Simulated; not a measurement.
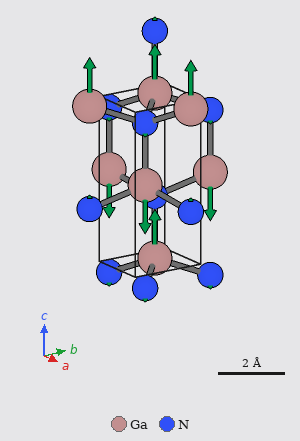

One vibrational mode of solid GaN at the zone centre. The green arrows are the displacements of the atoms (eigenvector over the root of the mass), of arbitrary overall length and sign. The picture is a ball-and-stick view of the cell of the calculation, seen slightly off an axis.

The calculation used DFT LDA, scalar-relativistic, plane waves, PAW. (plane-wave cutoff 420 eV; k-point mesh 12 × 12 × 6; occupations fixed; no spin polarisation)

Frequencies are those without the non-analytic (LO–TO) term.

Q: What mode is this, and where does it lie in the spectrum?

A: This is the B₁ mode at 336 cm⁻¹, optical level 2 of 6, counted from below, silent by symmetry (neither infrared- nor Raman-active). All motion is along c; atoms of one kind move against one another, with no net shift of any sublattice; it stretches short Ga–N bonds (1.93 Å).

Timing: the LDA phonon run behind this took 23 min on one thread of Intel Xeon Platinum 8259CL (Skylake/Cascade Lake), with a peak memory of 2 GiB. The host was shared, so the time is rough. The program was a development build.
